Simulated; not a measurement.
# CsSnI₃: what the fields show

```
Cs Sn I
1.0
     8.76783    0.00000    0.00000
     0.00000   12.23696    0.00000
     0.00000    0.00000    8.39895
Cs Sn I
4 4 12
Direct
  0.93174 0.75000 0.97520
  0.43174 0.75000 0.52480
  0.06826 0.25000 0.02480
  0.56826 0.25000 0.47520
  0.50000 0.00000 0.00000
  0.00000 0.50000 0.50000
  0.00000 0.00000 0.50000
  0.50000 0.50000 0.00000
  0.70375 0.96718 0.70015
  0.29625 0.46718 0.29985
  0.70375 0.53282 0.70015
  0.29625 0.03282 0.29985
  0.49694 0.25000 0.93036
  0.20375 0.53282 0.79985
  0.00306 0.75000 0.43036
  0.79625 0.46718 0.20015
  0.79625 0.03282 0.20015
  0.50306 0.75000 0.06964
  0.99694 0.25000 0.56964
  0.20375 0.96718 0.79985
```

Space group Pnma; a cell that goes back to a database of computed crystals (as listed there, or changed since), not necessarily the ambient phase.

Method: DFT PBEsol, scalar-relativistic, plane waves, PAW.

The density is the valence pseudo-density of a PAW calculation; it isn't the true density close to the nuclei.

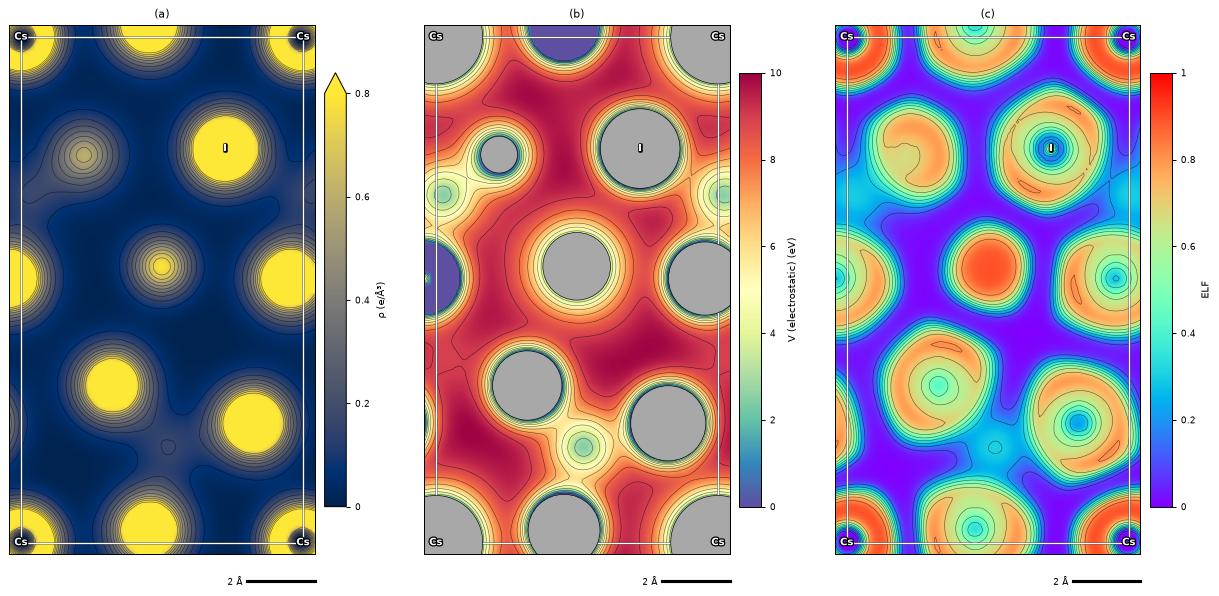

Figure 1. (a) valence charge density (pseudo); (b) electrostatic potential (local pseudopotential plus Hartree) felt by an electron; (c) electron localisation function on the (110) plane of the conventional cell. Grey discs cover the atomic cores in the potential map.

### What do the fields say about this system?

The plane passes through Cs and I nuclei. Atoms just off the plane (I, 0.4 Å away) can leave unmarked features too. Cs–I (4.05 Å): the density is about 0.05 e/Å³ at the midpoint; the ELF peaks at about 0.80 in the valence shell of I, 1.4 Å from its nucleus, and drops to about 0.05 between the two atoms; an ionic contact with no shared pair. Between the atoms the lowest density in this plane is 0.004 e/Å³. The features right at Cs lie inside the PAW spheres, where the map follows smoothed inner orbitals and isn't to be read closely. Outside the cores the potential energy rises away from the atoms and is highest about 2.4 Å from the nearest atoms; its zero is arbitrary.

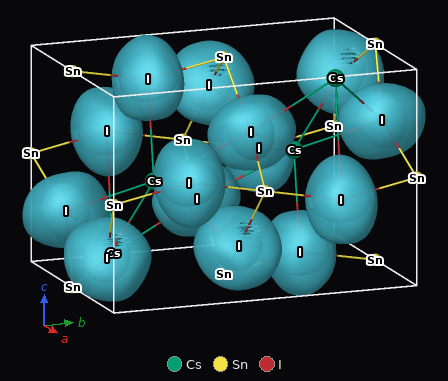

Figure 2. Isosurface of the electron localisation function at 0.65 (cyan), seen slightly off an axis. Only the valence region is drawn (cores and ρ < 0.01 e/Å³ removed). Sticks mark near contacts.

### Describe the localisation domains.

At this value the surface marks out twelve regions wrapped around I (the valence shell of each), counted in one cell of 20 atoms. Regions shared between cells count once.


Sn–I (3.11 Å): the ELF is about 0.40 at the midpoint and 0.30 at its lowest between the atoms. Cs–I (3.84 Å): the ELF peaks at about 0.80 in the valence shell of I, 1.3 Å from its nucleus, and drops to about 0.05 between the two atoms (an ionic contact with no shared pair).

### Does the calculation give a band gap?

It is gapped, with a Kohn–Sham gap of 0.57 eV on the k-point mesh, an upper bound to the gap of this method.

The PBEsol cell relaxation behind this (20 atoms in its input) needed 4.9 min of wall time on 8 threads of Intel Xeon 6975P-C (Granite Rapids), with a peak memory of 7.3 GiB. Command: `dft run input.yaml --threads 8 --pin off --max-ram 40960MiB --backend cpu --events-out ev --progress --plain --runs-dir out`. The host was shared, so the time is rough. The program was a development build.
